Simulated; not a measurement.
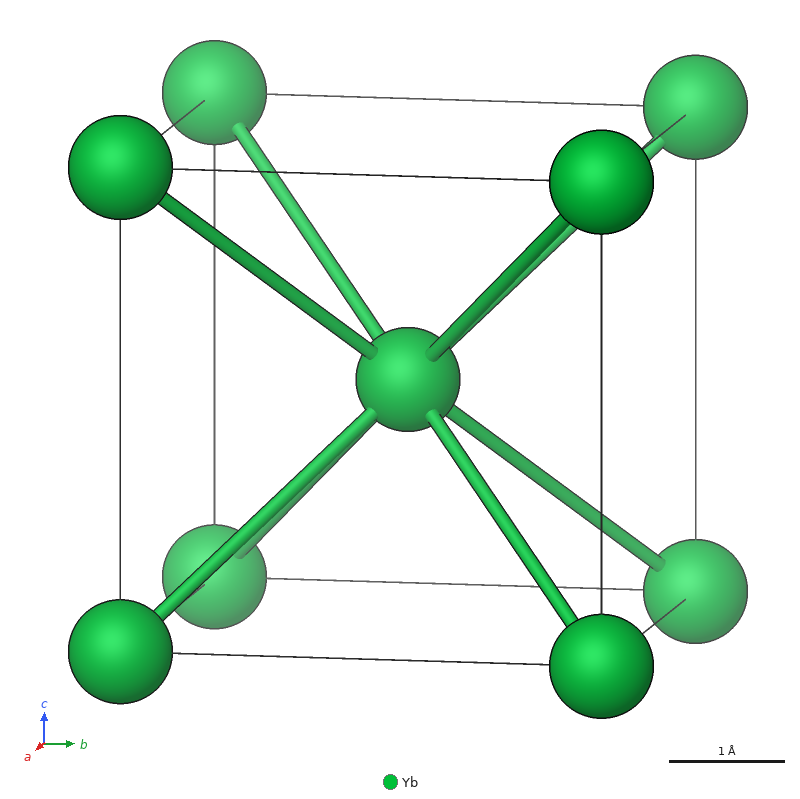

Shown here is a ball-and-stick view of the crystal, taken slightly off an axis. Lines trace the edges of the conventional unit cell.

What is the number of atoms per cell?

Answer. 2 (ytterbium), counting shared atoms by their share.

What lattice type does the structure have?

Answer. Body-centred cubic.

What is the Hermann-Mauguin symbol of the space group?

Answer. Im-3m (No. 229), with Yb on 2a.

What is the name of this structure type?

Answer. Body-centred cubic (W type).

What is Yb bonded to?

Answer. Each Yb has eight Yb in a cubic arrangement at about 3.7 Å.

Provenance: a structure listed in the Materials Project. The cell was then strained or its atoms displaced on purpose. It was run through an electronic-structure code as a DFT input.

The run behind this took 12 s of wall time on one thread of Arm Neoverse V2. The host was shared with other jobs. The program was a development build.
